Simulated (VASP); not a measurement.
# HfO2: single-point calculation (part 2 of 3)

The same run, continued: HfO2 (P1, 18 atoms in the cell); Kohn-Sham DFT of a periodic cell, PBEsol, VASP PAW PBE potentials, recommended, no spin polarisation (VASP 6.6.1); cutoff 520 eV, 2×2×2 k-mesh, fermi-dirac of 0.0388 eV. The structure derives from a Materials Project entry. It belongs to a series of runs on one base structure; here: dynamics (npt_langevin) at 450 K, volume × 1.01.

Geometry of the input (Å; fractional positions):
```
-3.5889  -3.5889  0.0000
0.0000  0.0000  5.2168
-3.5889  7.1779  0.0000
Hf 0.1659  0.4965  0.3289
Hf 0.8356  0.4950  0.6613
Hf 0.5060  0.5037  0.0063
Hf 0.6638  -0.0052  0.3362
Hf 0.3347  -0.0090  0.6794
Hf -0.0031  0.0148  -0.0016
O  0.4905  0.6760  0.4958
O  0.1602  0.7113  0.8382
O  0.8245  0.7086  0.1734
O  0.3278  0.8175  0.1600
O  -0.0023  0.8224  0.5194
O  0.6804  0.8200  0.8286
O  0.3334  0.2945  0.1701
O  0.0119  0.3206  0.5004
O  0.6882  0.2850  0.8301
O  0.4891  0.1779  0.4887
O  0.1683  0.2136  0.8398
O  0.8542  0.2044  0.1709
```

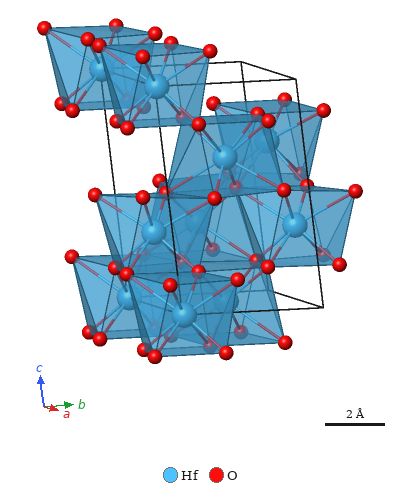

Figure 1. The structure (polyhedral view of the cell of the calculation, seen slightly off an axis; polyhedra are completed across the faces of the cell).

Parts of OUTCAR, continued:
```
 val. band max:        3.0208359430   @ k =  -0.2500   0.2500   0.2500
 cond. band min:       7.9200412399   @ k =   0.2500  -0.2500   0.5000
 fundamental gap:      4.8992052969
 Fermi energy:         3.9419123544

 k-point     1 :       0.2500    0.2500    0.2500
  band No.  band energies     occupation
      1     -26.3991      2.00000
      2     -26.3724      2.00000
      3     -26.3447      2.00000
      4     -26.0876      2.00000
      5     -26.0371      2.00000
      6     -25.9923      2.00000
      7     -25.9524      2.00000
      8     -25.8886      2.00000
      9     -25.8745      2.00000
     10     -25.8559      2.00000
     11     -25.8370      2.00000
     12     -25.8204      2.00000
     13     -25.7881      2.00000
     14     -25.7800      2.00000
     15     -25.7315      2.00000
     16     -25.6398      2.00000
     17     -25.6108      2.00000
     18     -25.5907      2.00000
     19     -14.0861      2.00000
     20     -13.8501      2.00000
     21     -13.3218      2.00000
     22     -13.2052      2.00000
     23     -12.9970      2.00000
     24     -12.9786      2.00000
     25     -12.8861      2.00000
     26     -12.7826      2.00000
     27     -12.7290      2.00000
     28     -12.6714      2.00000
     29     -12.4949      2.00000
     30     -12.4356      2.00000
     31      -1.8595      2.00000
     32      -1.6551      2.00000
     33      -1.6068      2.00000
     34      -1.3154      2.00000
     35      -1.1351      2.00000
     36      -1.0085      2.00000
     37      -0.8703      2.00000
     38      -0.7508      2.00000
     39      -0.5091      2.00000
     40      -0.4094      2.00000
     41      -0.3181      2.00000
     42      -0.2335      2.00000
     43      -0.0577      2.00000
     44       0.0375      2.00000
     45       0.1485      2.00000
     46       0.2708      2.00000
     47       0.3368      2.00000
     48       0.7571      2.00000
     49       0.9103      2.00000
     50       1.2923      2.00000
     51       1.3619      2.00000
     52       1.4825      2.00000
     53       1.7866      2.00000
     54       1.8503      2.00000
     55       1.9600      2.00000
     56       1.9823      2.00000
     57       2.0495      2.00000
     58       2.1502      2.00000
     59       2.1723      2.00000
     60       2.2917      2.00000
     61       2.3709      2.00000
     62       2.4149      2.00000
     63       2.6774      2.00000
     64       2.7966      2.00000
     65       2.8407      2.00000
     66       2.9667      2.00000
     67       7.9765      0.00000
     68       8.1789      0.00000
     69       8.3219      0.00000
     70       8.5343      0.00000
     71       8.6349      0.00000
     72       8.7072      0.00000
     73       8.8365      0.00000
     74       8.9161      0.00000
     75       8.9884      0.00000
     76       9.1851      0.00000
     77       9.2532      0.00000
     78       9.3859      0.00000

 k-point     2 :      -0.2500    0.2500   -0.2500
  band No.  band energies     occupation
      1     -26.4125      2.00000
      2     -26.3722      2.00000
      3     -26.3295      2.00000
      4     -26.0652      2.00000
      5     -26.0433      2.00000
      6     -25.9949      2.00000
      7     -25.9584      2.00000
      8     -25.9247      2.00000
      9     -25.8742      2.00000
     10     -25.8628      2.00000
     11     -25.8366      2.00000
     12     -25.8024      2.00000
     13     -25.7782      2.00000
     14     -25.7669      2.00000
     15     -25.7330      2.00000
     16     -25.6383      2.00000
     17     -25.6146      2.00000
     18     -25.5953      2.00000
     19     -14.1019      2.00000
     20     -13.8178      2.00000
     21     -13.3485      2.00000
     22     -13.1845      2.00000
     23     -13.0299      2.00000
     24     -12.9545      2.00000
     25     -12.8803      2.00000
     26     -12.7794      2.00000
     27     -12.7372      2.00000
     28     -12.6874      2.00000
     29     -12.5068      2.00000
     30     -12.4087      2.00000
     31      -1.8628      2.00000
     32      -1.6792      2.00000
     33      -1.6413      2.00000
     34      -1.3057      2.00000
     35      -1.1147      2.00000
     36      -1.0742      2.00000
     37      -0.8426      2.00000
     38      -0.7131      2.00000
     39      -0.4759      2.00000
     40      -0.4055      2.00000
     41      -0.3617      2.00000
     42      -0.1825      2.00000
     43      -0.0408      2.00000
     44       0.0335      2.00000
     45       0.0858      2.00000
     46       0.2823      2.00000
     47       0.3960      2.00000
     48       0.7324      2.00000
     49       0.9119      2.00000
     50       1.2367      2.00000
     51       1.3716      2.00000
     52       1.5408      2.00000
     53       1.7861      2.00000
     54       1.8197      2.00000
     55       1.8927      2.00000
     56       1.9793      2.00000
     57       2.0491      2.00000
     58       2.1648      2.00000
     59       2.2013      2.00000
     60       2.2594      2.00000
     61       2.3820      2.00000
     62       2.4681      2.00000
     63       2.6553      2.00000
     64       2.7924      2.00000
     65       2.9016      2.00000
     66       2.9773      2.00000
     67       7.9224      0.00000
     68       8.1631      0.00000
     69       8.3497      0.00000
     70       8.4763      0.00000
     71       8.6491      0.00000
     72       8.7588      0.00000
     73       8.8216      0.00000
     74       8.9406      0.00000
     75       8.9738      0.00000
     76       9.1138      0.00000
     77       9.2164      0.00000
     78       9.3885      0.00000

 k-point     3 :       0.2500   -0.2500    0.5000
  band No.  band energies     occupation
      1     -26.4125      2.00000
      2     -26.3721      2.00000
      3     -26.3302      2.00000
      4     -26.0545      2.00000
      5     -26.0387      2.00000
      6     -26.0105      2.00000
      7     -25.9556      2.00000
      8     -25.9235      2.00000
      9     -25.8802      2.00000
     10     -25.8657      2.00000
     11     -25.8307      2.00000
     12     -25.8099      2.00000
     13     -25.7805      2.00000
     14     -25.7604      2.00000
     15     -25.7305      2.00000
     16     -25.6395      2.00000
     17     -25.6198      2.00000
     18     -25.5882      2.00000
     19     -14.1331      2.00000
     20     -13.7773      2.00000
     21     -13.3336      2.00000
     22     -13.1966      2.00000
     23     -13.0476      2.00000
     24     -12.9586      2.00000
     25     -12.8431      2.00000
     26     -12.8100      2.00000
     27     -12.7413      2.00000
     28     -12.6622      2.00000
     29     -12.5279      2.00000
     30     -12.4065      2.00000
     31      -1.8410      2.00000
     32      -1.6631      2.00000
     33      -1.5581      2.00000
     34      -1.3577      2.00000
     35      -1.1452      2.00000
     36      -1.0374      2.00000
     37      -0.9108      2.00000
     38      -0.6919      2.00000
     39      -0.4747      2.00000
     40      -0.4098      2.00000
     41      -0.3920      2.00000
     42      -0.1896      2.00000
     43      -0.0680      2.00000
     44       0.0082      2.00000
     45       0.0766      2.00000
     46       0.2721      2.00000
     47       0.3650      2.00000
     48       0.6652      2.00000
     49       0.9804      2.00000
     50       1.3175      2.00000
     51       1.3632      2.00000
     52       1.5611      2.00000
     53       1.7787      2.00000
     54       1.8501      2.00000
     55       1.9225      2.00000
     56       1.9682      2.00000
     57       2.0907      2.00000
     58       2.1500      2.00000
     59       2.2610      2.00000
     60       2.2871      2.00000
     61       2.3831      2.00000
     62       2.4095      2.00000
     63       2.6432      2.00000
     64       2.7568      2.00000
     65       2.9019      2.00000
     66       2.9621      2.00000
     67       7.9200      0.00000
     68       8.1780      0.00000
     69       8.3259      0.00000
     70       8.5395      0.00000
     71       8.6428      0.00000
     72       8.7314      0.00000
     73       8.7721      0.00000
     74       8.9044      0.00000
     75       8.9450      0.00000
     76       9.1649      0.00000
     77       9.2433      0.00000
     78       9.3819      0.00000

 k-point     4 :      -0.2500   -0.2500    0.5000
  band No.  band energies     occupation
      1     -26.3993      2.00000
      2     -26.3721      2.00000
      3     -26.3450      2.00000
      4     -26.0812      2.00000
      5     -26.0299      2.00000
      6     -26.0086      2.00000
      7     -25.9434      2.00000
      8     -25.9026      2.00000
      9     -25.8686      2.00000
     10     -25.8581      2.00000
     11     -25.8468      2.00000
     12     -25.8168      2.00000
     13     -25.7872      2.00000
     14     -25.7715      2.00000
     15     -25.7299      2.00000
     16     -25.6406      2.00000
     17     -25.6138      2.00000
     18     -25.5876      2.00000
     19     -14.1472      2.00000
     20     -13.7661      2.00000
     21     -13.3154      2.00000
     22     -13.2155      2.00000
     23     -13.0039      2.00000
     24     -12.9876      2.00000
     25     -12.8523      2.00000
     26     -12.8105      2.00000
     27     -12.7363      2.00000
     28     -12.6715      2.00000
     29     -12.4996      2.00000
     30     -12.4335      2.00000
     31      -1.8508      2.00000
     32      -1.6349      2.00000
     33      -1.5658      2.00000
     34      -1.3166      2.00000
     35      -1.1659      2.00000
     36      -1.0449      2.00000
     37      -0.8962      2.00000
     38      -0.6896      2.00000
     39      -0.4826      2.00000
     40      -0.4558      2.00000
     41      -0.3367      2.00000
     42      -0.2213      2.00000
     43      -0.1104      2.00000
     44       0.0724      2.00000
     45       0.1179      2.00000
     46       0.2653      2.00000
     47       0.3106      2.00000
     48       0.7187      2.00000
     49       0.9207      2.00000
     50       1.2855      2.00000
     51       1.4441      2.00000
     52       1.5551      2.00000
     53       1.6917      2.00000
     54       1.8497      2.00000
     55       1.9147      2.00000
     56       1.9971      2.00000
     57       2.0876      2.00000
     58       2.1759      2.00000
     59       2.2622      2.00000
     60       2.2977      2.00000
     61       2.3817      2.00000
     62       2.4146      2.00000
     63       2.6614      2.00000
     64       2.7661      2.00000
     65       2.8658      2.00000
     66       2.9141      2.00000
     67       7.9767      0.00000
     68       8.1453      0.00000
     69       8.3253      0.00000
     70       8.5110      0.00000
     71       8.5746      0.00000
     72       8.7254      0.00000
     73       8.8608      0.00000
     74       8.9389      0.00000
     75       8.9876      0.00000
     76       9.1756      0.00000
     77       9.2311      0.00000
     78       9.4046      0.00000

 k-point     5 :      -0.2500    0.2500    0.2500
  band No.  band energies     occupation
      1     -26.4130      2.00000
      2     -26.3744      2.00000
      3     -26.3334      2.00000
      4     -26.0585      2.00000
      5     -26.0334      2.00000
      6     -26.0138      2.00000
      7     -25.9624      2.00000
      8     -25.9236      2.00000
      9     -25.8752      2.00000
     10     -25.8499      2.00000
     11     -25.8229      2.00000
     12     -25.8028      2.00000
     13     -25.7783      2.00000
     14     -25.7607      2.00000
     15     -25.7318      2.00000
     16     -25.6426      2.00000
     17     -25.6304      2.00000
     18     -25.5961      2.00000
     19     -14.2706      2.00000
     20     -13.4522      2.00000
     21     -13.2838      2.00000
     22     -13.2039      2.00000
     23     -13.1463      2.00000
     24     -13.0836      2.00000
     25     -12.9100      2.00000
     26     -12.7551      2.00000
     27     -12.7164      2.00000
     28     -12.6380      2.00000
     29     -12.6110      2.00000
     30     -12.3748      2.00000
     31      -1.6969      2.00000
     32      -1.5055      2.00000
     33      -1.4016      2.00000
     34      -1.2208      2.00000
     35      -1.0943      2.00000
     36      -1.0351      2.00000
     37      -0.9494      2.00000
     38      -0.7560      2.00000
     39      -0.5479      2.00000
     40      -0.4834      2.00000
     41      -0.3598      2.00000
     42      -0.2778      2.00000
     43      -0.1875      2.00000
     44      -0.1516      2.00000
     45      -0.1205      2.00000
     46       0.0210      2.00000
     47       0.1312      2.00000
     48       0.2465      2.00000
     49       1.3465      2.00000
     50       1.4760      2.00000
     51       1.6546      2.00000
     52       1.7213      2.00000
     53       1.7462      2.00000
     54       1.8391      2.00000
     55       1.9079      2.00000
     56       1.9949      2.00000
     57       2.1235      2.00000
     58       2.1891      2.00000
     59       2.2409      2.00000
     60       2.3760      2.00000
     61       2.4963      2.00000
     62       2.5313      2.00000
     63       2.6030      2.00000
     64       2.6864      2.00000
     65       2.8272      2.00000
     66       3.0208      2.00000
     67       7.9929      0.00000
     68       8.1028      0.00000
     69       8.3922      0.00000
     70       8.4463      0.00000
     71       8.5833      0.00000
     72       8.6585      0.00000
     73       8.7764      0.00000
     74       8.8967      0.00000
     75       8.9321      0.00000
     76       9.0950      0.00000
     77       9.1676      0.00000
     78       9.3936      0.00000

 k-point     6 :       0.2500    0.2500   -0.2500
  band No.  band energies     occupation
      1     -26.4010      2.00000
      2     -26.3744      2.00000
      3     -26.3464      2.00000
      4     -26.0804      2.00000
      5     -26.0313      2.00000
      6     -26.0121      2.00000
      7     -25.9519      2.00000
      8     -25.8950      2.00000
      9     -25.8657      2.00000
     10     -25.8521      2.00000
     11     -25.8350      2.00000
     12     -25.8100      2.00000
     13     -25.7855      2.00000
     14     -25.7625      2.00000
     15     -25.7338      2.00000
     16     -25.6545      2.00000
     17     -25.6178      2.00000
     18     -25.5937      2.00000
     19     -14.2793      2.00000
     20     -13.4475      2.00000
     21     -13.2874      2.00000
     22     -13.1928      2.00000
     23     -13.1158      2.00000
     24     -13.0851      2.00000
     25     -12.9158      2.00000
     26     -12.7973      2.00000
     27     -12.7380      2.00000
     28     -12.6354      2.00000
     29     -12.5502      2.00000
     30     -12.4029      2.00000
     31      -1.6707      2.00000
     32      -1.4816      2.00000
     33      -1.3877      2.00000
     34      -1.2323      2.00000
     35      -1.1153      2.00000
     36      -1.0680      2.00000
     37      -0.9393      2.00000
     38      -0.7157      2.00000
     39      -0.5969      2.00000
     40      -0.4838      2.00000
     41      -0.3881      2.00000
     42      -0.2934      2.00000
     43      -0.2034      2.00000
     44      -0.1416      2.00000
     45      -0.0672      2.00000
     46       0.0344      2.00000
     47       0.1734      2.00000
     48       0.2782      2.00000
     49       1.3095      2.00000
     50       1.4631      2.00000
     51       1.6504      2.00000
     52       1.6965      2.00000
     53       1.7682      2.00000
     54       1.7890      2.00000
     55       1.8793      2.00000
     56       1.9208      2.00000
     57       2.0948      2.00000
     58       2.2601      2.00000
```

Run time: the PBEsol single point behind this (18 atoms in its input) took 2.8 min (wall time) on one MPI rank of Intel Xeon 6975P-C (Granite Rapids). Launch command: `mpirun -np 1 vasp_std > vasp.out`. The host was shared, so the time is rough.
